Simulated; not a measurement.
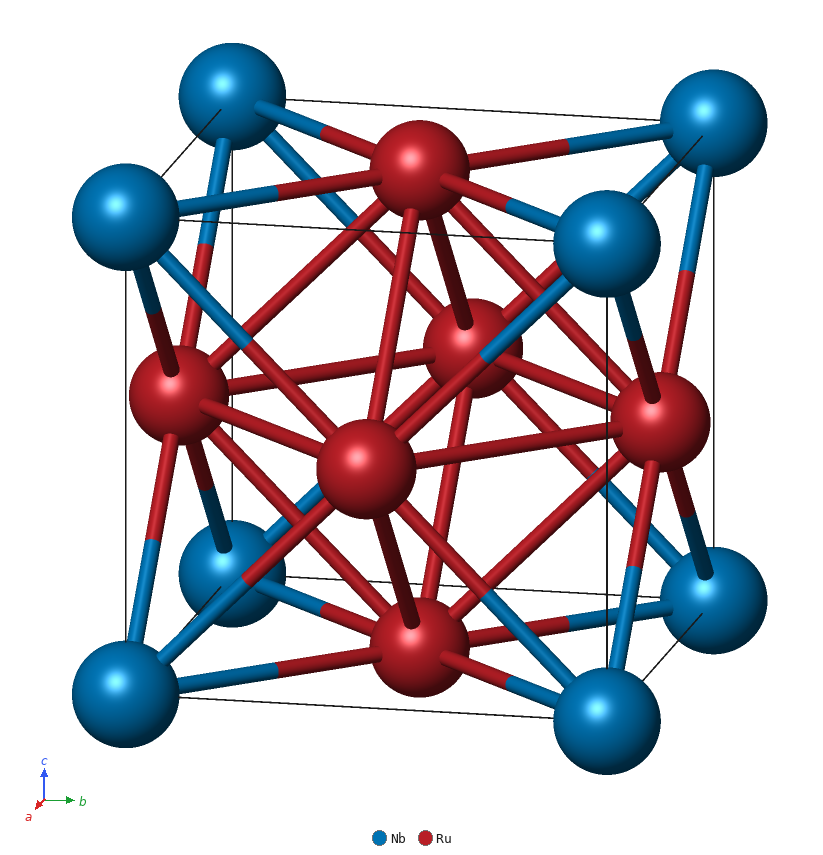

Ball-and-stick drawing of the structure, looking slightly off an axis. The lines enclose the conventional unit cell; boundary atoms appear with their images. Cell: a = 3.87 Å, b = 3.87 Å, c = 3.87 Å, α = 90.00°, β = 90.00°, γ = 90.00°.

Provenance: a structure as deposited in the Crystallography Open Database. Earlier steps of the study may have refined or changed the cell and positions. The program was used for an electronic-structure calculation on it.

Question: Summary of the structure:

Answer: Its composition is NbRu₃. The structure has Pm-3m (No. 221) symmetry and a primitive cubic lattice. It belongs to the family called Cu₃Au (L1₂) type. Cell content 1 Nb, 3 Ru; Z = 1. Nb sits among twelve Ru in a cuboctahedral arrangement at about 2.7 Å. Ru sits among eight Ru and four Nb in a cuboctahedral arrangement (about 2.7 Å to Ru, 2.7 Å to Nb). The bonds build a three-dimensional framework.

Run with an electronic-structure code, DFT r2SCAN, scalar-relativistic, plane waves, PAW and these settings: a 500 eV plane-wave basis, k-points on a 12×12×12 grid, Gaussian smearing of 0.1 eV, no spin polarisation.

Question: What is the electronic character?

Answer: No gap: in this calculation bands cross the Fermi level.

Question: How are the electrons shared out in a Bader analysis?

Answer: Nb +1.36 e; Ru -0.45 e.

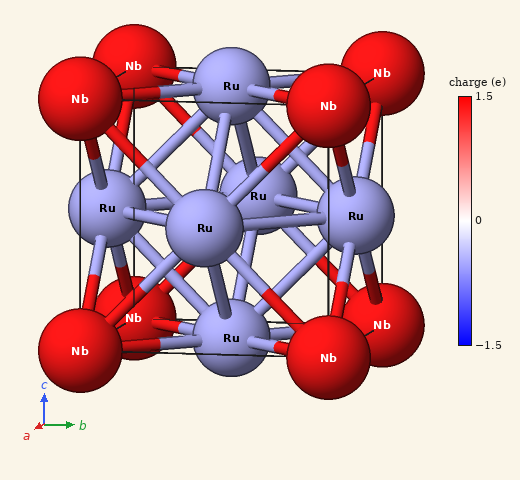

The atoms coloured by those charges. The run's cell of 4 atoms is drawn.

Question: Are forces and stress small enough to call this relaxed?

Answer: Yes. All forces vanish to within 0.01 eV/Å. The pressure is 0.0 GPa, close to zero.

Cost: the r2SCAN single point behind this (4 atoms in its input) took 70 s (wall time) on one thread of Arm Neoverse V2. Launch command: `dft run input.yaml --threads 1 --pin off --max-ram 2560MiB --backend cpu --events-out ev --progress --plain --runs-dir out`. The host was shared, so the time is rough. The program was a development build.
